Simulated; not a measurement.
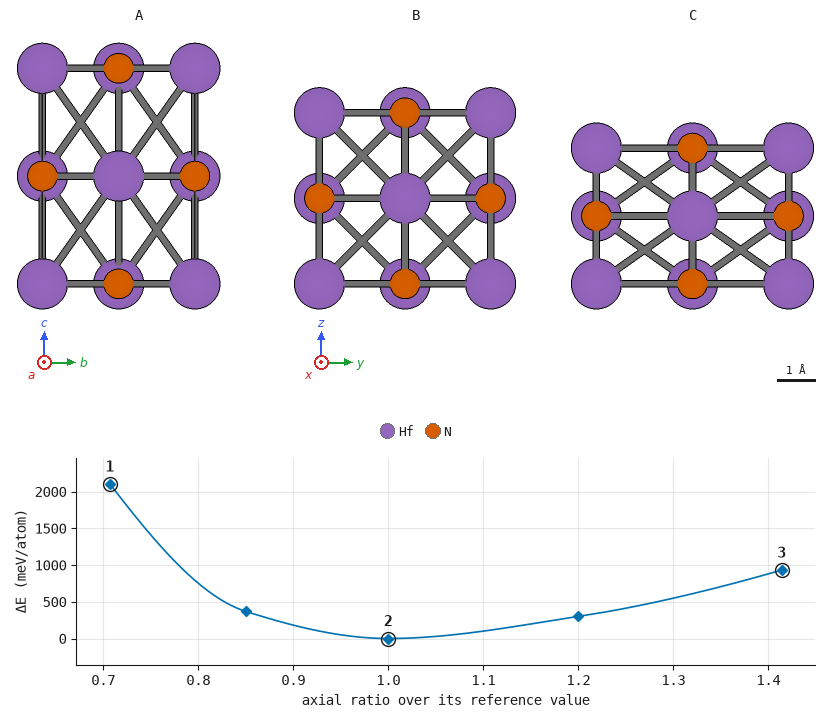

A scan of crystalline HfN (Fm-3m): the ratio of the cell's length along z to its lengths across, counted as 1 for the reference, is changed at fixed volume (a tetragonal or Bain path), with the atoms kept at their fractional coordinates. x, y and z are the Cartesian axes of the input. The frames are shuffled; the numbered points of the plot belong to them. The picture is a ball-and-stick view of the conventional cell (4 times the calculation's cell), seen along the a axis. Lengths and directions refer to the drawn axes.

Level of theory: DFT LDA, scalar-relativistic, plane waves, PAW. Settings: plane-wave cutoff 420 eV; k-point mesh 20 × 20 × 20; occupations gaussian; smearing width 0.15 eV; no spin polarisation. Energies (free energies at the smearing named) are counted from the cell as listed in its source, which wasn't relaxed.

Q: Which frame belongs to which numbered point?

A: Point 1 is frame C (the relative ratio 0.707, 2104 meV/atom); 2 is frame B (the relative ratio 1.00, 0 meV/atom); 3 is frame A (the relative ratio 1.414, 931 meV/atom). The lowest computed point lies at the relative ratio 1.00 (0 meV/atom). At the ends of the scan the energy is 2104 meV/atom (0.707) and 931 meV/atom (1.414). The unrelaxed reference is under a pressure of −9.4 GPa. The distortion takes the space group from Fm-3m to I4/mmm. At the relative ratio 1.414 the cell of the drawing goes a 4.518 → 4.025 Å, b 4.518 → 4.025 Å, c 4.518 → 5.692 Å.

Cost: 5 of the runs behind this (LDA single point; inputs of 2 atoms) took 2.8 to 7 s of wall time each (median 6.3 s), on one thread (processor not recorded). The program was a development build.
